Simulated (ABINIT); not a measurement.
# Mg2Ge: geometry relaxation (part 3 of 3)

Mg2Ge (Fm-3m, 3 atoms in the cell); Kohn-Sham DFT of a periodic cell, LDA, JTH PAW LDA v2.0, no spin polarisation (ABINIT 10.8.3); cutoff 598.65 eV, 5×5×5 k-mesh, fermi-dirac of 0.05 eV. The structure derives from an entry of the Crystallography Open Database.

Geometry of the input (Å; fractional positions):
```
0.0000  3.1890  3.1890
3.1890  0.0000  3.1890
3.1890  3.1890  0.0000
Ge 0.0000  0.0000  0.0000
Mg 0.7500  0.7500  0.7500
Mg 0.2500  0.2500  0.2500
```

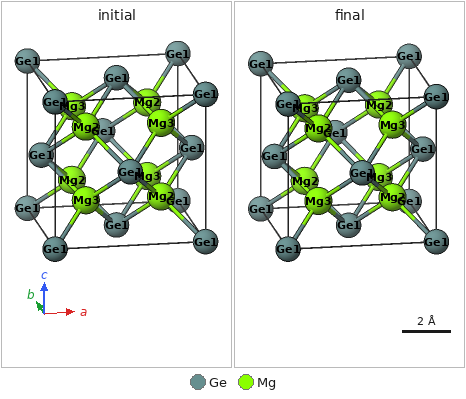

**Figure 1.** Before (left) and after (right) the relaxation, at one scale (ball-and-stick view of the cell 4 times as large as that of the calculation, set on its symmetry axes, seen slightly off an axis). Over 3 geometry steps the energy falls by 6.8 meV per atom. All forces vanish by symmetry, so only the cell relaxes. The atoms keep their places relative to the cell (all moves are under 0.005 Å). The volume changes by −4.3 %, with a = b = c 6.378 → 6.286 Å (−1.4 %). Among the contacts that change: Ge1–Mg2 2.762 → 2.722 Å. The space group stays Fm-3m (No. 225). (Atoms are counted from 1 in the order of the input.)

**Results in brief**

| quantity | value |
| --- | --- |
| outcome | converged |
| space group (tolerance 0.01 Å) | Fm-3m (225) |
| electrons treated | 34 |
| free energy | −6063.5800 eV |
| Fermi energy | 5.866 eV |
| gap on the k-point mesh | 0.36 eV |
| pressure | 0.00 GPa |
| final volume | 62.10 Å³ |
| largest force (length of the vector) at the end | under 0.001 eV/Å |
| final cell | a = 4.445 Å, b = 4.445 Å, c = 4.445 Å, α = 60.00°, β = 60.00°, γ = 60.00° |
| hardware | 1 thread of Arm Neoverse V1, 24 GiB of memory available, shared host |
| wall time | 74 s |
| peak memory | 0.14 GiB |
